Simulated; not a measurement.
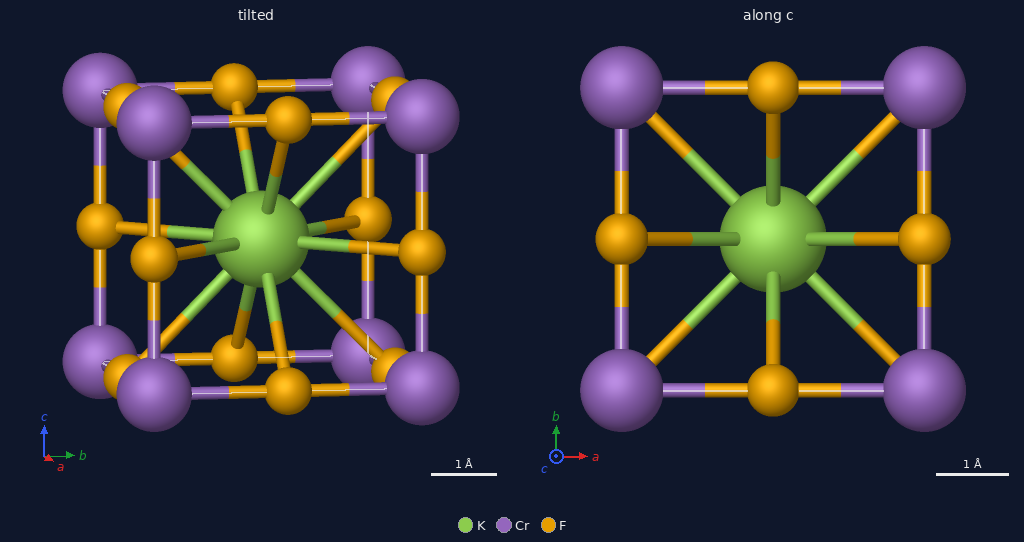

Ball-and-stick drawing of the structure, looking slightly off an axis and along the c axis. The lines enclose the conventional unit cell; boundary atoms appear with their images.

The lattice constants are a = 4.22 Å, b = 4.22 Å, c = 4.22 Å, α = 90.00°, β = 90.00°, γ = 90.00°.

Counted as bonded: Cr–F up to 2.55 Å, F–K up to 3.38 Å (cut-off distances).

Q: Work out the formula from the picture.

A: KCrF3. The cell holds 1 K, 1 Cr, 3 F, counting shared atoms by their share.

Q: Identify the space group.

A: Pm-3m (No. 221), with K on 1b, Cr on 1a and F on 3d.

Q: Identify the structure type.

A: Cubic perovskite.

Q: Describe the coordination of K.

A: Each K has twelve F in a cuboctahedral arrangement at about 3.0 Å.

Q: What kind of network do the bonds form?

A: The bonds build a three-dimensional framework.

Starting structure: a structure listed in the Materials Project. Earlier steps of the study may have refined or changed the cell and positions. It was the input of a calculation with the program.

Timing: the PBE+U single point behind this (10 atoms in its input) took 3.6 min of wall time on one thread of Arm Neoverse V2, with a peak memory of 1.2 GiB. The host was shared, so the time is rough. The program was a development build.
